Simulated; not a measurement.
# Geometry relaxation of Ge (part 2 of 2)

Ge (Cmcm, 2 atoms in the cell); DFT PBE, scalar-relativistic, plane waves, PAW, no spin polarisation; cutoff 420 eV, 6×6×4 k-mesh, Gaussian smearing of 0.1 eV. The structure derives from a Materials Project entry. The run did not end well. It belongs to a series of runs on one base structure; here: input drawn at random.

Geometry of the input (Å; fractional positions):
```
1.4881  -2.5947  0.0000
1.4881  2.5947  0.0000
0.0000  0.0000  4.7276
Ge 0.6666  0.3334  0.2500
Ge 0.3334  0.6666  0.7500
```

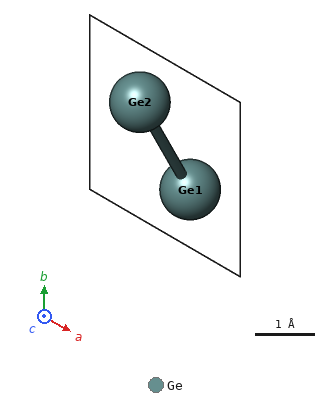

Figure 1. The geometry at step 3 of the log (ball-and-stick view of the cell of the calculation, along the c axis; atoms are numbered from 1 in the order of the input).

**Output, continued**
```
SCF iter   1: F=—  HF=-8589.272120 eV  |F-HF|=—  |Δ(HF+E_count)|=         —  Δρ=6.94e-5  dr2=1.08e-6  ethr=3.90e-9  ⟨swp⟩=2.3  Hψ=3681  notcnv=0
preconditioner: auto → none  [insulator: Δε(μ)=0.544 eV  Ē_g=23.028 eV  σ=0.100 eV  W_gap=0.64  n_scr=10 (ndim 8)  ℏωp=31.8 eV  f_vac=0.000  D(μ)=1.38/eV (n_scr^D=8)  ε∞_Penn≈2.9]
SCF iter   2: F=—  HF=-8589.272169 eV  |F-HF|=—  |Δ(HF+E_count)|=   4.87e-5  Δρ=3.32e-5  dr2=1.95e-7  ethr=3.85e-9  ⟨swp⟩=1.0  Hψ=706  notcnv=0
SCF iter   3: F=—  HF=-8589.272169 eV  |F-HF|=—  |Δ(HF+E_count)|=   1.69e-8  Δρ=3.98e-6  dr2=4.23e-9  ethr=6.98e-10  ⟨swp⟩=1.0  Hψ=707  notcnv=0
SCF iter   4: F=—  HF=-8589.272169 eV  |F-HF|=—  |Δ(HF+E_count)|=  5.58e-10  Δρ=8.83e-7  dr2=1.64e-10  ethr=1.51e-11  ⟨swp⟩=2.0  Hψ=1246  notcnv=0
iter 5 did not close the SCF: its close was put off for the readings that it lacked (scf_convergence_deferred on its scf_iter line)
SCF iter   5: F=-8589.272169 eV  HF=-8589.272169 eV  |F-HF|=3.64e-12  |Δ(HF+E_count)|=  1.15e-10  Δρ=2.08e-7  dr2=9.76e-12  ethr=1.00e-12  ⟨swp⟩=2.0  Hψ=1212  notcnv=0
SCF iter   6: F=-8589.272169 eV  HF=-8589.272169 eV  |F-HF|=1.82e-12  |Δ(HF+E_count)|=  5.46e-12  Δρ=4.88e-8  dr2=3.67e-13  ethr=1.00e-12  ⟨swp⟩=3.3  Hψ=2664  notcnv=0
SCF 5 converged in 6 iterations: F = -8589.272169 eV  dr2 = 3.67e-13
relax step   5: F+E_penalty+E_count = -8589.27216874 eV  Δ(F+E_penalty+E_count) = -3.884e-5 eV  max|allowed force component| = 3.881e-3 eV/Å  Δτ_max = 0.0014 Å  P = +0.021 GPa  Ω = 38.162 Å³  energy of the carried Pulay correction = -3.963e-4 eV  (6 SCF iters, accepted)
```

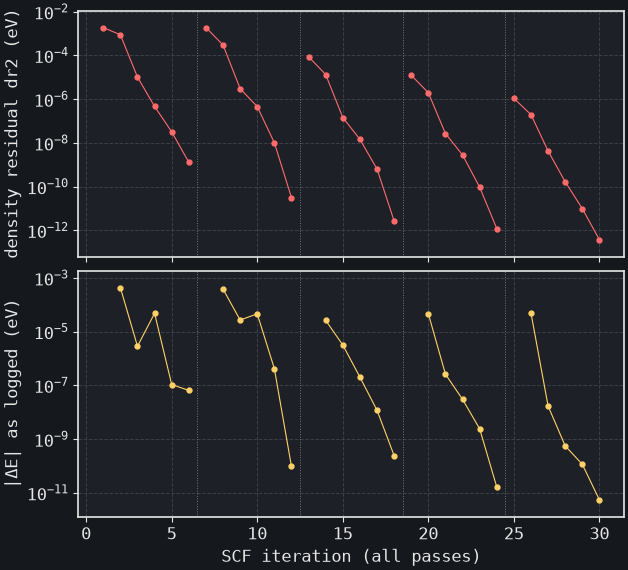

Figure 2. Convergence of the self-consistent field: density residual dr2 and size of the energy change against the SCF iteration. The dotted lines part the SCF passes of the relaxation: geometry steps, rejected trials and re-solves on a re-selected basis. The 5 passes take 6 iterations each, 30 in all.

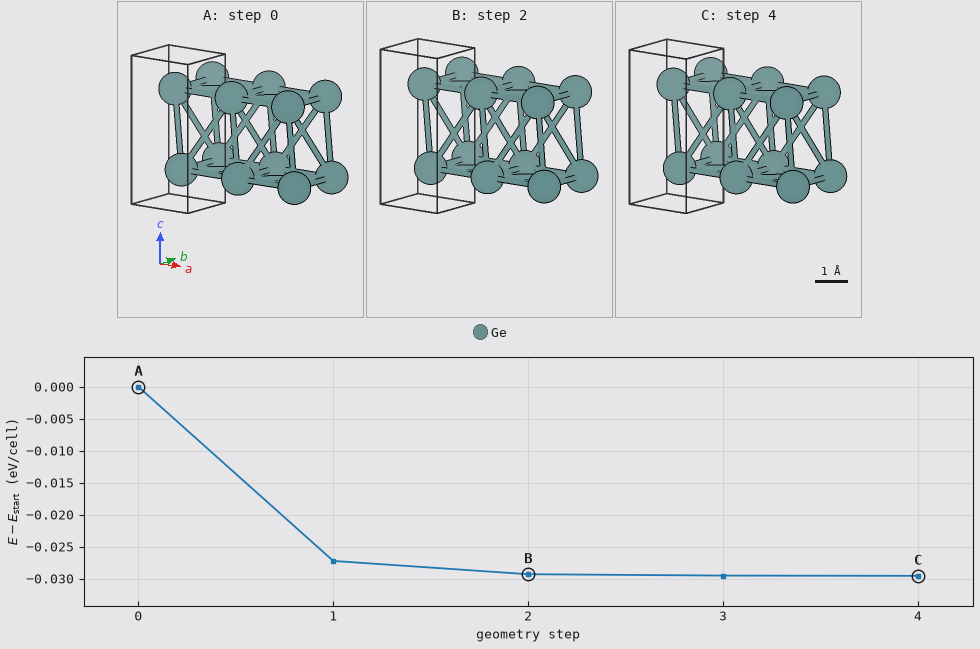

Figure 3. Frames of the relaxation (ball-and-stick view of the cell of the calculation, repeated 3 × 2 × 1, seen slightly off an axis) above the curves, on which the letters mark them (the first geometry is step 0 here and step 1 in the log).

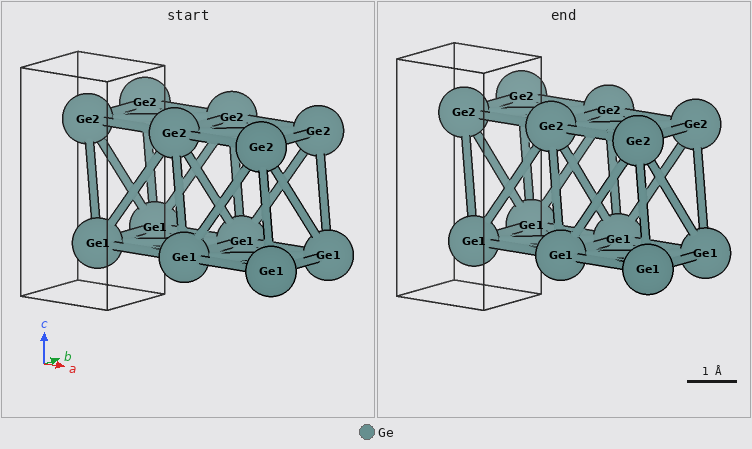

Figure 4. Before (left) and after (right) the relaxation, at one scale (ball-and-stick view of the cell of the calculation, repeated 3 × 2 × 1, seen slightly off an axis). The relaxation stopped without meeting its thresholds, so the last structure isn't shown to be converged. No atom moves by more than 0.005 Å relative to the cell. The volume changes by +4.5 %, with a = b 2.991 → 3.002 Å (+0.4 %), c 4.728 → 4.905 Å (+3.8 %). Distances before and after: Ge1–Ge2 2.924 → 3.001 Å, Ge1–Ge1 2.976 → 2.988 Å. The space group stays Cmcm (No. 63). The energy falls by 29.6 meV per cell of the calculation in 4 geometry steps. The largest force component goes from 0.0014 to 0.0039 eV/Å. Pressure: 3.20 GPa at the start and 0.02 GPa at the end. (Atoms are counted from 1 in the order of the input.)

```
Step failed. What follows is not a result of the run: it is the report of the last solve that finished, which converged after 6 SCF iterations.
Free energy (F): -8589.272169 eV
Harris-Foulkes:  -8589.272169 eV  (|F-HF|=1.82e-12)
Internal energy: -8589.265262 eV  (E = F + TS)
E sigma→0 (E₀):  -8589.268715 eV
Entropy (-TS):   -0.006907 eV (-3.454 meV/atom)
Fermi energy:    11.197200 eV
--- Per-component energies (eV) ---
  E_band       = -230.465871
  E_kinetic    = 219.953420
  E_local      = -4271.378293  (includes V_loc(G=0)·N_el)
  E_nonlocal   = 829.953175
  E_hartree    = 1865.917179
  E_xc         = -151.024391
  E_vxc        = -128.803391  (∫ρ·V_xc dr)
  E_paw        = -4032.252419  (= ΣΔE_a)
  E_vpaw       = -612.026345  (= ΣTr[D̂ρ^β])
  E_aug_tail   = 0.001216  (compensation charges beyond the density's cutoff)
  E_ewald      = -3050.435149
  E_smearing   = -0.006907  (= −TS)
  E_closure    = 0.000000  (closes the sum)
  Σ components = -8589.272169   (vs F -8589.272169, Δ=0.00e0)
--- Forces (eV/Å), atoms counted from 1 ---
  atom   1  Ge     0.00000000     0.00388075     0.00000000
  atom   2  Ge     0.00000000    -0.00388075     0.00000000
  max |Σ_I F_I| component: 0.00e0 eV/Å
--- Stress (GPa, compression-positive) ---
       -0.140002       0.000000       0.000000
        0.000000       0.064060       0.000000
        0.000000       0.000000       0.027022
  P = ⅓ Tr σ = -0.0163 GPa (-0.163 kbar)
--- Band table (eV; the first three rows and the last of 39) ---
  k-point 0: bands = ["-13.8056", "-13.8032", "-13.8032", "-13.8002", "-13.7963", "-13.7936", "-13.7724", "-13.7718", "-13.7160", "-13.7156", "-2.1381", "3.0476", "5.4785", "17.6251", "17.7434", "19.5074", "19.5936", "19.9018"]
  k-point 1: bands = ["-13.8079", "-13.8047", "-13.8041", "-13.8031", "-13.8001", "-13.7976", "-13.7590", "-13.7582", "-13.7212", "-13.7210", "-1.7527", "1.2712", "8.0095", "16.7026", "17.9102", "18.0252", "19.3028", "19.3932"]
  k-point 2: bands = ["-13.8074", "-13.8074", "-13.8043", "-13.8043", "-13.8026", "-13.8026", "-13.7369", "-13.7369", "-13.7365", "-13.7365", "-0.6005", "-0.6005", "12.1008", "12.1008", "18.6295", "18.6295", "18.7339", "18.7339"]
  k-point 38: bands = ["-13.8345", "-13.8345", "-13.8122", "-13.8122", "-13.7558", "-13.7558", "-13.7128", "-13.7128", "-13.7102", "-13.7102", "3.9298", "3.9298", "6.1331", "6.1331", "15.1874", "15.1874", "15.4695", "15.4695"]
End of that report.
this run last wrote the structure of step 5 to [file]
Error: variable-cell relaxation did not converge after 5 steps: max|allowed force component| = 3.88e-3 eV/Å (threshold 9.0e-3), largest principal stress residual = 1.02e-1 GPa on the free part of the cell (threshold 5.0e-2). Raise `relax.max_steps` over both its present limit and 5, loosen the thresholds, or start from a cell closer to the target (`relax.cell.p_target` or `relax.cell.sigma_target`). Where this run's directory can be resumed (`checkpoint.write`), a resume goes on for up to `relax.max_steps` more
```

**Trajectory as extended XYZ (Å, eV, eV/Å), 5 frames, from step=1 to step=5**
```
2
Lattice="1.4881 -2.5947 0.0000 1.4881 2.5947 0.0000 0.0000 0.0000 4.7276" Properties=species:S:1:pos:R:3:forces:R:3 step=1 energy=-8589.24261 pressure_GPa=3.20
Ge    1.4881   -0.8643    1.1819    0.0000  -0.0014   0.0000
Ge    1.4881    0.8643    3.5457    0.0000   0.0014   0.0000
2
Lattice="1.4947 -2.5953 0.0000 1.4947 2.5953 0.0000 0.0000 0.0000 4.9621" Properties=species:S:1:pos:R:3:forces:R:3 step=2 energy=-8589.26984 pressure_GPa=-0.36
Ge    1.4947   -0.8666    1.2405    0.0000   0.0021   0.0000
Ge    1.4947    0.8666    3.7216    0.0000  -0.0021   0.0000
2
Lattice="1.4960 -2.6001 0.0000 1.4960 2.6001 0.0000 0.0000 0.0000 4.9212" Properties=species:S:1:pos:R:3:forces:R:3 step=3 energy=-8589.27192 pressure_GPa=-0.15
Ge    1.4960   -0.8673    1.2303    0.0000   0.0024   0.0000
Ge    1.4960    0.8673    3.6909    0.0000  -0.0024   0.0000
2
Lattice="1.4949 -2.6021 0.0000 1.4949 2.6021 0.0000 0.0000 0.0000 4.9042" Properties=species:S:1:pos:R:3:forces:R:3 step=4 energy=-8589.27213 pressure_GPa=0.03
Ge    1.4949   -0.8664    1.2261    0.0000   0.0030   0.0000
Ge    1.4949    0.8664    3.6782    0.0000  -0.0030   0.0000
2
Lattice="1.4939 -2.6039 0.0000 1.4939 2.6039 0.0000 0.0000 0.0000 4.9052" Properties=species:S:1:pos:R:3:forces:R:3 step=5 energy=-8589.27217 pressure_GPa=0.02
Ge    1.4939   -0.8655    1.2263    0.0000   0.0039   0.0000
Ge    1.4939    0.8655    3.6789    0.0000  -0.0039   0.0000
```

The PBE cell relaxation behind this (2 atoms in its input) lasted 22 s of wall time on one thread (processor not recorded). Command: `dft run input.yaml --threads 1 --pin off --max-ram 1331MiB --backend cpu --events-out ev --progress --plain --runs-dir out`. The program was a development build.
